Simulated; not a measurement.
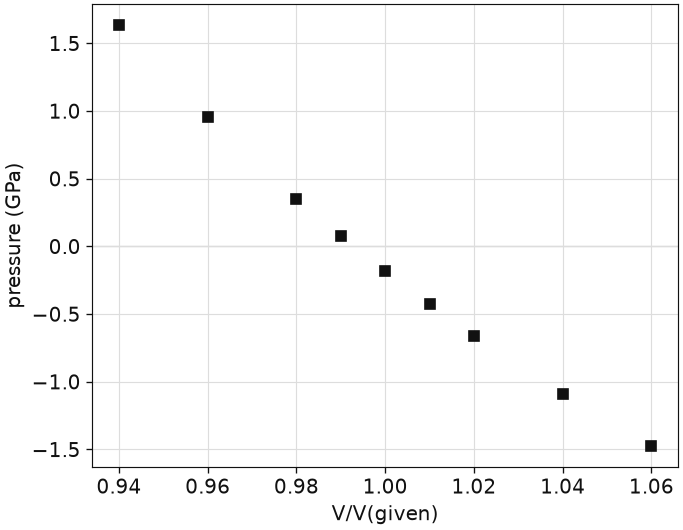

Method: periodic Kohn-Sham DFT of a crystal at fixed atoms, scaled to the stated factor times the given cell; pressure positive in compression. Level: PBEsol.

| setting | value |
| --- | --- |
| method | all-electron PAW |
| relativity | scalar |
| k mesh | 9×9×9 |
| occupations | Fermi–Dirac |
| smearing width | 0.08 eV |
| nucleus | Gaussian |

Cell as given: a = 5.185 Å, b = 5.185 Å, c = 5.185 Å, α = 60.00°, β = 60.00°, γ = 60.00°; 4 atoms.

Pressure against V/V(given) for NaIn, space group Fd-3m (No. 227).

V(given) is 24.63 Å³/atom.

The pressure falls from 1.633 GPa at V/V(given) 0.94 to −1.472 GPa at 1.06, and changes sign near 0.99. The volume at zero pressure from a fit of the pressures is 24.5 Å³/atom. The bulk modulus from that fit is 26.2 GPa.

Timing: 9 timed runs behind this (inputs of 4 atoms) took 13 to 26 s of wall time each (median 13 s), on one thread of Arm Neoverse V1. The hosts were shared with other jobs. The program was a development build.
